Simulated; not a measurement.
# Th₂TeN₂: what the fields show

```
CELL_PARAMETERS angstrom
4.10338 0.00000 0.00000
0.00000 4.10338 0.00000
0.00000 0.00000 13.17319
ATOMIC_POSITIONS crystal
Th 0.00000 0.00000 0.33644
Th 0.50000 0.50000 0.83644
Th 0.00000 0.00000 0.66356
Th 0.50000 0.50000 0.16356
Te 0.00000 0.00000 0.00000
Te 0.50000 0.50000 0.50000
N 0.50000 0.00000 0.25000
N 0.00000 0.50000 0.75000
N 0.00000 0.50000 0.25000
N 0.50000 0.00000 0.75000
```

Space group I4/mmm.

Theory: DFT, PAW plane waves, r2SCAN.

Core electrons are frozen (PAW), and the valence fields are smoothed inside the atomic spheres.

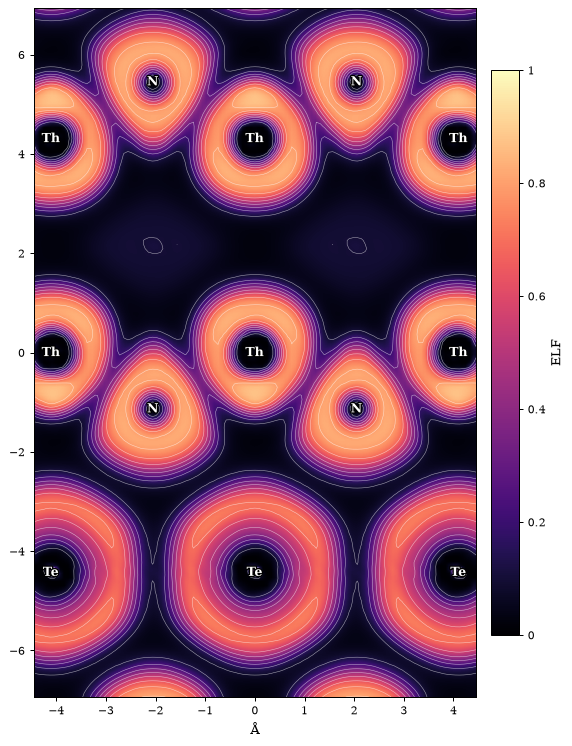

Figure 1. Electron localisation function on the (010) plane of the conventional cell.

> What do the fields say about this system?

- Atoms in the plane: Th, Te and N.
- Th–N (2.35 Å): the ELF peaks at about 0.80 in the valence shell of N, 0.6 Å from its nucleus, and drops to about 0.35 between the two atoms.
- The features right at Th lie inside the PAW spheres, where the map follows smoothed inner orbitals and isn't to be read closely.

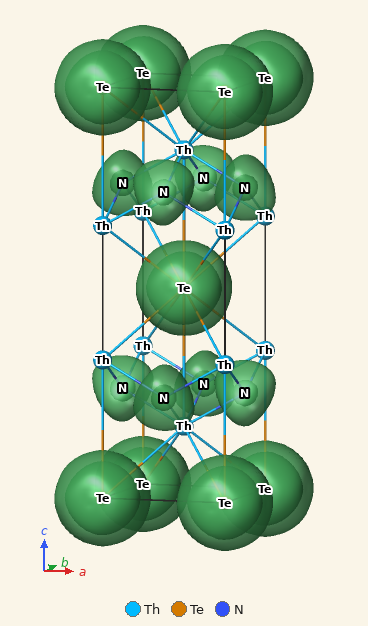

Figure 2. Isosurface of the electron localisation function at 0.65 (green), seen slightly off an axis. Core shells and regions of very low density are left out. Sticks mark near contacts.

> What do the ELF domains correspond to?

The surface consists of four regions wrapped around N (the valence shell of each) and two regions wrapped around Te (the valence shell of each), counted in one cell of 10 atoms. Regions shared between cells count once.


 Th–Te (3.61 Å): the ELF peaks at about 0.75 in the valence shell of Te, 1.4 Å from its nucleus, and drops to about 0.15 between the two atoms.

> How much charge does the calculation move between the atoms?

Electrons move from Th towards Te and N. Bader charges: Th +2.37, Te −1.28 and N −1.73 e.

Cost: a run of the calculation behind this (5 atoms in its input) took 84 s of wall time on 2 threads of Arm Neoverse V1, with a peak memory of 0.69 GiB. Launch command: `dft run input.yaml --threads 2 --pin off --max-ram 3584MiB --backend cpu --events-out ev --progress --plain --runs-dir out`. The host was shared, so the time is rough. The program was a development build.
